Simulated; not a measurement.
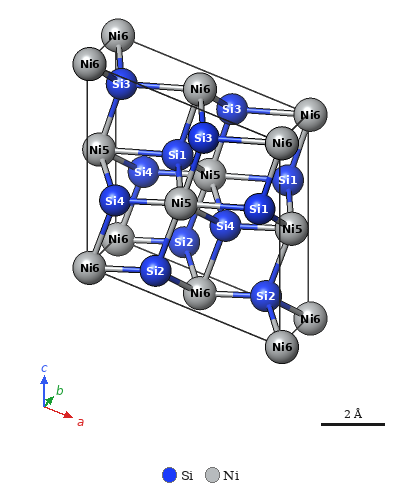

Figure 1. The structure (ball-and-stick view of the cell 2 times as large as that of the calculation, set on its symmetry axes, seen slightly off an axis; atoms are numbered from 1 in the order of the input). An atom can appear more than once, as a periodic image.

## Two runs on NiSi₂

System: NiSi₂ (C2/m, 6 atoms in the cell).
Method of run 1: DFT PBE, scalar-relativistic, plane waves, PAW, no spin polarisation.

The structure derives from an entry of the Crystallography Open Database. Text and figures count atoms from 1; the logs count them from 0 in places.

### Input file, run 1
```yaml
crystal:
  lattice:
    - [0.0, -2.7234129054, -2.7234129054]
    - [-2.7234129054, 0.0, -2.7234129054]
    - [2.7234129054, 2.7234129054, -5.4468258107]
  atoms:
    - { symbol: Si, position: [0.1051254567, 0.1051254567, 0.6316248478] }
    - { symbol: Si, position: [0.6448745433, 0.6448745433, 0.1183751522] }
    - { symbol: Si, position: [0.3948745433, 0.3948745433, 0.8683751522] }
    - { symbol: Si, position: [0.8551254567, 0.8551254567, 0.3816248478] }
    - { symbol: Ni, position: [0.511786743, 0.511786743, 0.500657413] }
    - { symbol: Ni, position: [0.988213257, -0.011786743, -0.000657413] }
basis:
  ecutwfc: 420
kpoints:
  mp_grid: { grid: [12, 12, 14] }
hamiltonian:
  xc: pbe
scf:
  occupations: { method: gaussian, width: 0.15 }
output:
  forces: true
  stress: true
  eigenvalues: true
  write_density: true
  write_potential: true
  elf: true
  volumetric_format: npy
```

Launched with:
```bash
dft run input.yaml --threads 2 --pin off --max-ram 5120MiB --backend cpu --events-out ev --progress --plain --runs-dir out
```

Hardware: 2 threads of Intel Xeon @ 2.70GHz, 189 GiB of memory available, shared host.

### Output, shortened to warnings, some set-up lines, iterations and results (run 1)
```
Basis set: ecut = 420 eV, 1545 PW (Γ), exchange–correlation on 54×54×90 points (8 copies of the dense FFT grid, shifted against one another)
Symmetry: 4 space group operations
k-points: 554 of 2016
Initial density: superposition of atomic densities (neutral atoms: chi_scale 0, normalization atom), corrected by the library's trained network
[...]
SCF iter   1: F=—  HF=-14224.292059 eV  |F-HF|=—  |Δ(HF+E_count)|=         —  Δρ=7.76e-3  dr2=3.36e-2  ethr=1.77e-3  ⟨swp⟩=5.9  Hψ=77632  notcnv=0
SCF iter   2: F=—  HF=-14224.289289 eV  |F-HF|=—  |Δ(HF+E_count)|=   2.77e-3  Δρ=3.12e-3  dr2=6.40e-3  ethr=6.47e-5  ⟨swp⟩=1.1  Hψ=22537  notcnv=0
SCF iter   3: F=—  HF=-14224.288852 eV  |F-HF|=—  |Δ(HF+E_count)|=   4.37e-4  Δρ=5.02e-4  dr2=2.21e-4  ethr=1.23e-5  ⟨swp⟩=1.6  Hψ=22446  notcnv=0
SCF iter   4: F=—  HF=-14224.288936 eV  |F-HF|=—  |Δ(HF+E_count)|=   8.45e-5  Δρ=2.22e-4  dr2=6.15e-5  ethr=4.25e-7  ⟨swp⟩=2.2  Hψ=29523  notcnv=0
SCF iter   5: F=—  HF=-14224.288968 eV  |F-HF|=—  |Δ(HF+E_count)|=   3.14e-5  Δρ=1.24e-4  dr2=1.27e-5  ethr=1.18e-7  ⟨swp⟩=2.0  Hψ=27132  notcnv=0
SCF iter   6: F=—  HF=-14224.288971 eV  |F-HF|=—  |Δ(HF+E_count)|=   3.73e-6  Δρ=1.65e-4  dr2=1.31e-5  ethr=2.44e-8  ⟨swp⟩=2.0  Hψ=27105  notcnv=0
SCF iter   7: F=—  HF=-14224.288970 eV  |F-HF|=—  |Δ(HF+E_count)|=   1.10e-6  Δρ=4.38e-5  dr2=8.20e-7  ethr=2.44e-8  ⟨swp⟩=1.2  Hψ=18247  notcnv=0
SCF iter   8: F=-14224.288970 eV  HF=-14224.288970 eV  |F-HF|=1.36e-9  |Δ(HF+E_count)|=   3.43e-8  Δρ=4.34e-6  dr2=1.20e-8  ethr=1.92e-10  ⟨swp⟩=10.9  Hψ=138035  notcnv=0
SCF 1 converged in 8 iterations: F = -14224.288970 eV  dr2 = 1.20e-8
SCF converged after 8 iterations
Free energy (F): -14224.288970 eV
Harris-Foulkes:  -14224.288970 eV  (|F-HF|=1.36e-9)
Internal energy: -14224.266618 eV  (E = F + TS)
E sigma→0 (E₀):  -14224.277794 eV
Entropy (-TS):   -0.022352 eV (-3.725 meV/atom)
Fermi energy:    12.848486 eV
--- Per-component energies (eV) ---
  E_band       = -705.588385
  E_kinetic    = 740.188436
  E_local      = -9896.577587  (includes V_loc(G=0)·N_el)
  E_nonlocal   = 1360.493770
  E_hartree    = 4277.611092
  E_xc         = -398.092412
  E_vxc        = -416.317083  (∫ρ·V_xc dr)
  E_paw        = -5303.415933  (= ΣΔE_a)
  E_vpaw       = -1048.600796  (= ΣTr[D̂ρ^β])
  E_aug_tail   = 0.001077  (compensation charges beyond the density's cutoff)
  E_ewald      = -5004.475061
  E_smearing   = -0.022352  (= −TS)
  E_closure    = -0.000000  (closes the sum)
  Σ components = -14224.288970   (vs F -14224.288970, Δ=0.00e0)
--- Forces (eV/Å), atoms counted from 1 ---
  atom   1  Si    -0.70746424    -0.70746424    -0.55488731
  atom   2  Si     1.03639504     1.03639504     1.15194076
  atom   3  Si     0.70746424     0.70746424     0.55488731
  atom   4  Si    -1.03639504    -1.03639504    -1.15194076
  atom   5  Ni     0.82780288     0.82780288     1.69711402
  atom   6  Ni    -0.82780288    -0.82780288    -1.69711402
  max |Σ_I F_I| component: 2.22e-16 eV/Å
--- Stress (GPa, compression-positive) ---
        3.620746       1.787744       2.006059
        1.787744       3.620746       2.006059
        2.006059       2.006059       2.505177
  P = ⅓ Tr σ = 3.2489 GPa (32.489 kbar)
```

For run 2 the input was changed thus:
```diff
-    - { symbol: Si, position: [0.1051254567, 0.1051254567, 0.6316248478] }
-    - { symbol: Si, position: [0.6448745433, 0.6448745433, 0.1183751522] }
-    - { symbol: Si, position: [0.3948745433, 0.3948745433, 0.8683751522] }
-    - { symbol: Si, position: [0.8551254567, 0.8551254567, 0.3816248478] }
-    - { symbol: Ni, position: [0.511786743, 0.511786743, 0.500657413] }
-    - { symbol: Ni, position: [0.988213257, -0.011786743, -0.000657413] }
+    - { symbol: Si, position: [0.101150548, 0.101150548, 0.6329498173] }
+    - { symbol: Si, position: [0.648849452, 0.648849452, 0.1170501827] }
+    - { symbol: Si, position: [0.398849452, 0.398849452, 0.8670501827] }
+    - { symbol: Si, position: [0.851150548, 0.851150548, 0.3829498173] }
+    - { symbol: Ni, position: [0.5141440916, 0.5141440916, 0.5007888956] }
+    - { symbol: Ni, position: [0.9858559084, -0.0141440916, -0.0007888956] }
```

What does this change do to the results?

With the same functional and potentials, run 2 lies 40.1 meV per atom higher. The pressure goes from 3.25 to 4.75 GPa. The largest force goes from 2.062 to 2.558 eV/Å. The number of SCF iterations is the same.

### Output, shortened to warnings, some set-up lines, iterations and results (run 2)
```
Basis set: ecut = 420 eV, 1545 PW (Γ), exchange–correlation on 54×54×90 points (8 copies of the dense FFT grid, shifted against one another)
Symmetry: 4 space group operations
k-points: 554 of 2016
Initial density: superposition of atomic densities (neutral atoms: chi_scale 0, normalization atom), corrected by the library's trained network
[...]
SCF iter   1: F=—  HF=-14224.050473 eV  |F-HF|=—  |Δ(HF+E_count)|=         —  Δρ=6.98e-3  dr2=2.67e-2  ethr=1.77e-3  ⟨swp⟩=5.9  Hψ=77786  notcnv=0
SCF iter   2: F=—  HF=-14224.048473 eV  |F-HF|=—  |Δ(HF+E_count)|=   2.00e-3  Δρ=3.02e-3  dr2=5.74e-3  ethr=5.13e-5  ⟨swp⟩=1.4  Hψ=24076  notcnv=0
SCF iter   3: F=—  HF=-14224.048172 eV  |F-HF|=—  |Δ(HF+E_count)|=   3.01e-4  Δρ=5.42e-4  dr2=2.36e-4  ethr=1.10e-5  ⟨swp⟩=2.0  Hψ=25634  notcnv=0
SCF iter   4: F=—  HF=-14224.048253 eV  |F-HF|=—  |Δ(HF+E_count)|=   8.02e-5  Δρ=2.31e-4  dr2=6.99e-5  ethr=4.53e-7  ⟨swp⟩=2.5  Hψ=30455  notcnv=0
SCF iter   5: F=—  HF=-14224.048278 eV  |F-HF|=—  |Δ(HF+E_count)|=   2.59e-5  Δρ=1.47e-4  dr2=1.62e-5  ethr=1.34e-7  ⟨swp⟩=2.0  Hψ=27108  notcnv=0
SCF iter   6: F=—  HF=-14224.048282 eV  |F-HF|=—  |Δ(HF+E_count)|=   3.37e-6  Δρ=1.86e-4  dr2=1.69e-5  ethr=3.11e-8  ⟨swp⟩=2.0  Hψ=25430  notcnv=0
SCF iter   7: F=—  HF=-14224.048280 eV  |F-HF|=—  |Δ(HF+E_count)|=   1.37e-6  Δρ=6.30e-5  dr2=1.74e-6  ethr=3.11e-8  ⟨swp⟩=1.0  Hψ=17235  notcnv=0
SCF iter   8: F=-14224.048280 eV  HF=-14224.048280 eV  |F-HF|=2.40e-8  |Δ(HF+E_count)|=   1.23e-7  Δρ=9.42e-6  dr2=3.88e-8  ethr=1.92e-10  ⟨swp⟩=11.0  Hψ=140079  notcnv=0
SCF 1 converged in 8 iterations: F = -14224.048280 eV  dr2 = 3.88e-8
SCF converged after 8 iterations
Free energy (F): -14224.048280 eV
Harris-Foulkes:  -14224.048280 eV  (|F-HF|=2.40e-8)
Internal energy: -14224.025815 eV  (E = F + TS)
E sigma→0 (E₀):  -14224.037048 eV
Entropy (-TS):   -0.022465 eV (-3.744 meV/atom)
Fermi energy:    12.837799 eV
--- Per-component energies (eV) ---
  E_band       = -706.700567
  E_kinetic    = 741.004384
  E_local      = -9907.863577  (includes V_loc(G=0)·N_el)
  E_nonlocal   = 1361.040153
  E_hartree    = 4282.335349
  E_xc         = -398.323362
  E_vxc        = -416.604636  (∫ρ·V_xc dr)
  E_paw        = -5303.640773  (= ΣΔE_a)
  E_vpaw       = -1048.966711  (= ΣTr[D̂ρ^β])
  E_aug_tail   = 0.001070  (compensation charges beyond the density's cutoff)
  E_ewald      = -4998.579058
  E_smearing   = -0.022465  (= −TS)
  E_closure    = -0.000000  (closes the sum)
  Σ components = -14224.048280   (vs F -14224.048280, Δ=0.00e0)
--- Forces (eV/Å), atoms counted from 1 ---
  atom   1  Si    -0.82370645    -0.82370645    -0.60657541
  atom   2  Si     1.32143520     1.32143520     1.47709518
  atom   3  Si     0.82370645     0.82370645     0.60657541
  atom   4  Si    -1.32143520    -1.32143520    -1.47709518
  atom   5  Ni     1.05156913     1.05156913     2.08171538
  atom   6  Ni    -1.05156913    -1.05156913    -2.08171538
  max |Σ_I F_I| component: 0.00e0 eV/Å
--- Stress (GPa, compression-positive) ---
        5.288838       2.632111       2.894710
        2.632111       5.288838       2.894710
        2.894711       2.894711       3.674944
  P = ⅓ Tr σ = 4.7509 GPa (47.509 kbar)
```

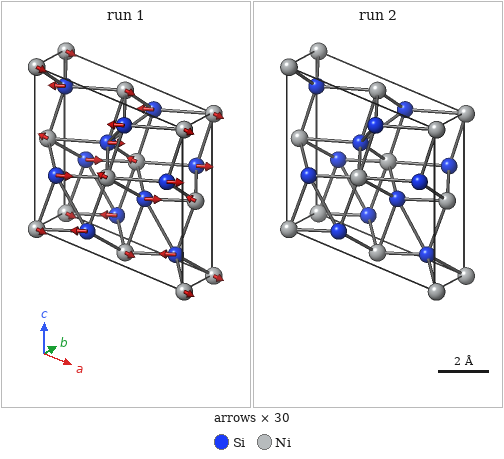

Figure 2. The two input geometries at one scale (ball-and-stick view of the cell 2 times as large as that of the calculation, set on its symmetry axes, seen slightly off an axis). The red arrows on the first give the shifts of the atoms relative to the cell, with their mean removed, magnified 30 times. The largest moves, 0.025 Å, are those of Si atoms. By element the largest moves are Si 0.025 Å, Ni 0.016 Å. (The mean shift of all atoms is removed.) The lattice vectors keep their values. Among the contacts that change: Ni–Si 2.558 → 2.598 Å, Ni–Si 2.160 → 2.120 Å, Si–Si 2.587 → 2.562 Å, Ni–Si 2.446 → 2.465 Å.

### The two runs side by side

```csv
quantity,run 1,run 2
outcome,converged,converged
free energy per atom (eV),−2370.7148,−2370.6747
"energy per atom, smearing taken to zero (eV)",−2370.7130,−2370.6728
gap on the mesh (eV),0.00,0.00
pressure (GPa),3.25,4.75
largest force (eV/Å),2.062,2.558
SCF iterations,8,8
irreducible k-points,554,554
plane waves at Γ,1545,1545
wall time (shared host),63 s,58 s
```

For both runs: The run has no spin polarisation, so a magnetic state may lie lower.
